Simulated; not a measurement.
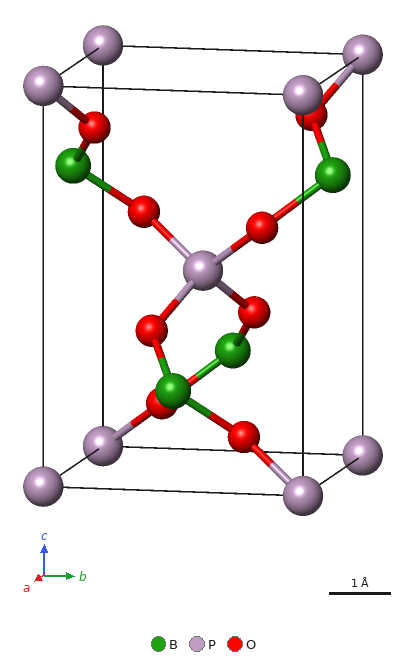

Normal modes of a crystal of BPO₄, space group I-4 (No. 82), at the zone centre. Style: ball-and-stick. Shown: the conventional cell (2 times the calculation's cell), slightly off an axis. Lengths and directions refer to the drawn axes.

Theory: DFT PBEsol, scalar-relativistic, plane waves, PAW. Settings: plane-wave cutoff 420 eV; k-point mesh 8 × 8 × 8; occupations fixed; no spin polarisation.

Frequencies are those without the non-analytic (LO–TO) term.

**List the optical modes.**

The calculation's cell holds 6 atoms, so there are 15 optical modes, in 11 levels. The optical modes span 4E + 3A + 4B. No level is unstable.

```json
{"level": "1", "symmetry": "E", "frequency (cm⁻¹)": "225", "activity": "infrared- and Raman-active"}
{"level": "2", "symmetry": "A", "frequency (cm⁻¹)": "436", "activity": "Raman-active"}
{"level": "3", "symmetry": "A", "frequency (cm⁻¹)": "463", "activity": "Raman-active"}
{"level": "4", "symmetry": "B", "frequency (cm⁻¹)": "512", "activity": "infrared- and Raman-active"}
{"level": "5", "symmetry": "B", "frequency (cm⁻¹)": "575", "activity": "infrared- and Raman-active"}
{"level": "6", "symmetry": "E", "frequency (cm⁻¹)": "592", "activity": "infrared- and Raman-active"}
{"level": "7", "symmetry": "B", "frequency (cm⁻¹)": "906", "activity": "infrared- and Raman-active"}
{"level": "8", "symmetry": "E", "frequency (cm⁻¹)": "918", "activity": "infrared- and Raman-active"}
{"level": "9", "symmetry": "B", "frequency (cm⁻¹)": "1028", "activity": "infrared- and Raman-active"}
{"level": "10", "symmetry": "E", "frequency (cm⁻¹)": "1050", "activity": "infrared- and Raman-active"}
{"level": "11", "symmetry": "A", "frequency (cm⁻¹)": "1098", "activity": "Raman-active"}
```

The displacement patterns (one member of each degenerate set), 6 of the levels:

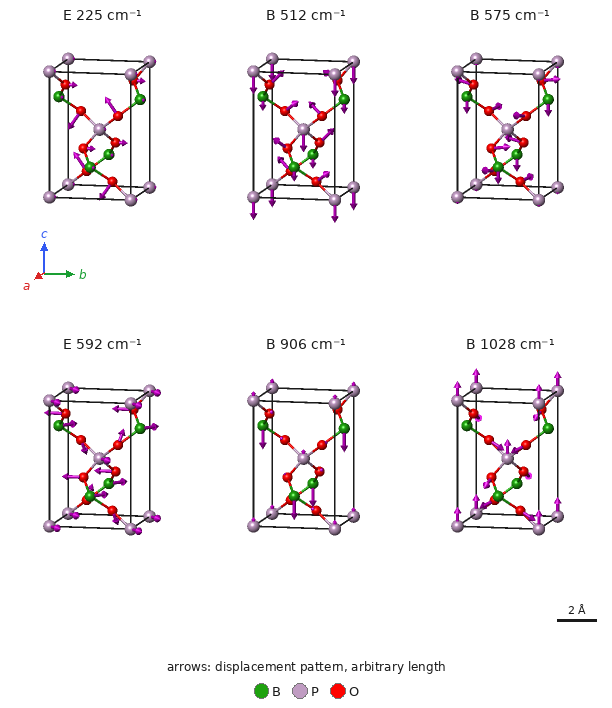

The PBEsol phonon run behind this took 3.7 min of wall time on 2 threads of Arm Neoverse V2, with a peak memory of 1.5 GiB. Command: `dft run input.yaml --threads 2 --pin off --max-ram 7168MiB --backend cpu --events-out ev --progress --plain --runs-dir out`. The host was shared, so the time is rough. The program was a development build.
